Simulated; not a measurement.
CdCl₂ (space group R-3m, No. 166). Coordinates: a calculation's input that goes back to an entry of the Crystallography Open Database (an earlier step may have relaxed or displaced it).

```
CELL_PARAMETERS angstrom
3.83287 0.00000 0.00000
-1.91643 3.31936 0.00000
0.00000 0.00000 17.46163
ATOMIC_POSITIONS crystal
Cd 0.00000 0.00000 0.00000
Cl 0.33333 0.66667 0.91780
Cl 0.00000 0.00000 0.74887
Cd 0.66667 0.33333 0.33333
Cl 0.00000 0.00000 0.25113
Cl 0.66667 0.33333 0.08220
Cd 0.33333 0.66667 0.66667
Cl 0.66667 0.33333 0.58446
Cl 0.33333 0.66667 0.41554
```

Describe how the polyhedra about Cd are linked (bonds: Cd–Cl below 3 Å).

Cd: CdCl6 octahedron, sharing edges with six neighbours.

They form layers of edge-sharing octahedra parallel to (001).

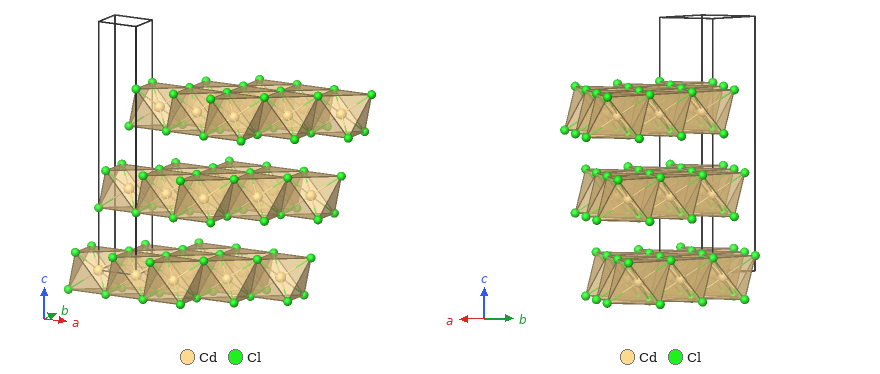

Polyhedra are drawn about Cd (bonds: Cd–Cl below 3 Å); other atoms are plain spheres. Two views of the same piece.

The run behind this (3 atoms in its input) was stopped at its time limit after 31 min of wall time on one NVIDIA H100 GPU, with 2 threads of AMD EPYC 7R13 (Zen 3). The host was shared, so the time is rough. The program was a development build.
